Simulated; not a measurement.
```
Al Ru
1.0
     3.14971    0.00000    0.00000
     0.00000    3.14971    0.00000
     0.00000    0.00000    8.47447
Al Ru
4 2
Direct
  0.00000 0.00000 0.65936
  0.50000 0.50000 0.15936
  0.00000 0.00000 0.34064
  0.50000 0.50000 0.84064
  0.00000 0.00000 0.00000
  0.50000 0.50000 0.50000
```

Space group I4/mmm; a cell that goes back to a database of computed crystals (as listed there, or changed since), not necessarily the ambient phase; computed pressure about −8 GPa in this cell; computed without spin polarisation.

All numbers below come from DFT LDA, scalar-relativistic, plane waves, PAW.

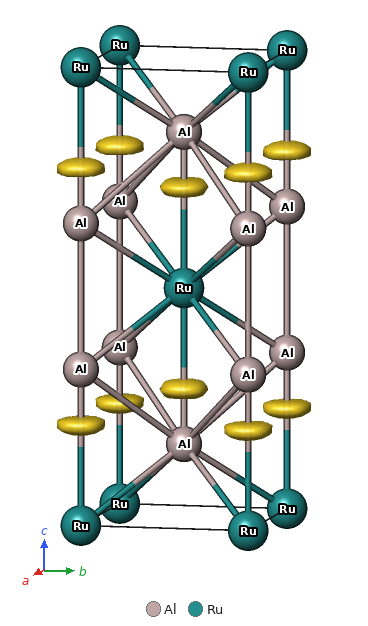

Al2Ru. Isosurface of the electron localisation function at 0.7 (yellow), seen slightly off an axis. Only the valence region is drawn (cores and ρ < 0.01 e/Å³ removed). Sticks mark near contacts.

Core electrons are frozen (PAW), and the valence fields are smoothed inside the atomic spheres.

### Identify the bonds, lone pairs and shells in this picture.

The surface consists of four lobes of the valence shell of Al pointing towards Ru (polar bonds), counted in one cell of 6 atoms. Any copies at cell faces, edges or corners count once.

Values along some short contacts:
Al–Ru (2.60 Å): the ELF is about 0.40 at the midpoint. Al–Al (2.70 Å): the ELF is about 0.45 at the midpoint.

### How much charge does the calculation move between the atoms?

Electrons move from Al towards Ru. Bader charges: Al +1.32 and Ru −2.64 e.

The LDA single point behind this (3 atoms in its input) took 72 s of wall time on one thread of Arm Neoverse V2. Launch command: `dft run input.yaml --threads 1 --pin off --max-ram 2560MiB --backend cpu --events-out ev --progress --plain --runs-dir out`. The host was shared, and the program was a development build.
